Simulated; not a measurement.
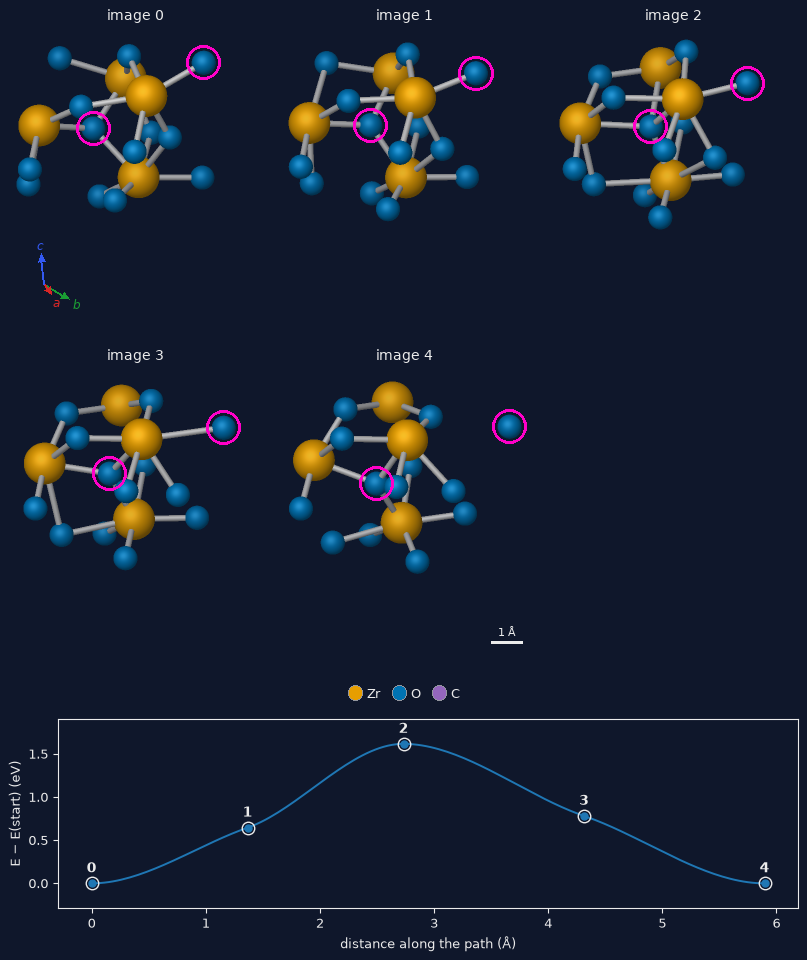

NEB run on a defect cell of composition Zr₈CO₁₆ (25 atoms in the cell). Images are numbered from 0 (start) to 4 (end). A ball-and-stick model of the atoms within 3.7 Å of the middle of the path, seen slightly off an axis. The atoms that move most are ringed. Bonds to atoms that aren't drawn are left out.

Method: DFT PBE, scalar-relativistic, plane waves, PAW. Set-up: plane-wave cutoff 420 eV; k-point mesh 2 × 2 × 2; Gaussian smearing 0.02 eV; 3 movable images; climbing image.

### Read off the barrier and say what moves.

An O atom travels furthest, 1.43 Å from end to end, roughly along +a, on a path that bends up to 0.50 Å away from the straight line. It doesn't move alone: O (1.25 Å), O (1.29 Å), O (1.30 Å), O (1.43 Å) move with it. Breaking: C–O (1.31 → 2.60 Å). Forming: C–O (2.60 → 1.31 Å). The barrier is about 1.62 eV in both directions, with image 2 at the top; the ends have the same energy. The band is converged.

Limits of the set-up: the periodic images lie only 7.2 Å apart, so the values are limited by the cell's size.

Timing: a run of the PBE path search behind this (25 atoms in its input) took 3.6 min on 4 threads of AMD EPYC 9R45 (Zen 5), with a peak memory of 1.7 GiB. Command: `dft run input.yaml --threads 4 --pin off --max-ram 10240MiB --backend cpu --events-out ev --progress --plain --runs-dir out`. The host was shared, so the time is rough. The program was a development build.
